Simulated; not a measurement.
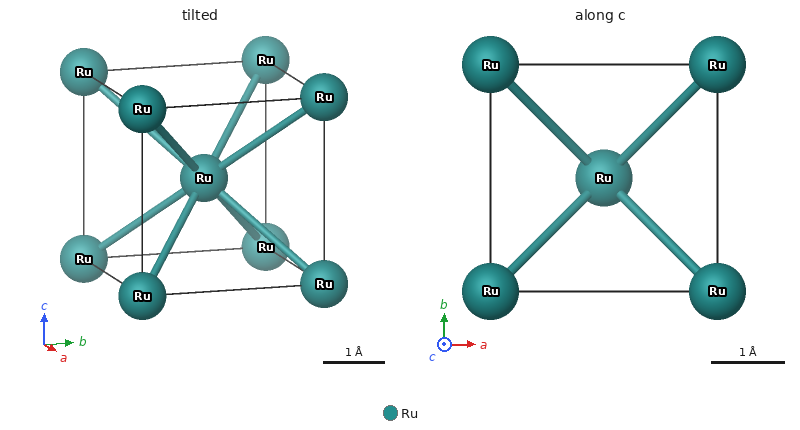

The structure above is drawn in ball-and-stick style and viewed slightly off an axis and along the c axis. The frame is the conventional unit cell; atoms at its boundary are shown with their periodic copies.

Summary of the structure:

The element is ruthenium. The lattice is body-centred cubic and the space group Im-3m (No. 229). The structure is of the kind named body-centred cubic (W type). The cell holds two atoms. Each Ru atom is coordinated by eight Ru in a cubic arrangement at about 2.7 Å. Not all metal-metal contacts are counted. The bonds build a three-dimensional framework.

The structure comes from a structure as deposited in the Crystallography Open Database, with elements exchanged, so it need not be a known form of the compound. The cell was then strained or its atoms displaced on purpose. It was run through an electronic-structure code as a DFT input.

At this level of theory the cell isn't at rest (stretched, at -18 GPa), so its distances can differ from those at equilibrium, the more so the softer the solid.

Time and hardware: the PBE single point behind this took 1.3 s on one thread (processor not recorded). The program was a development build.
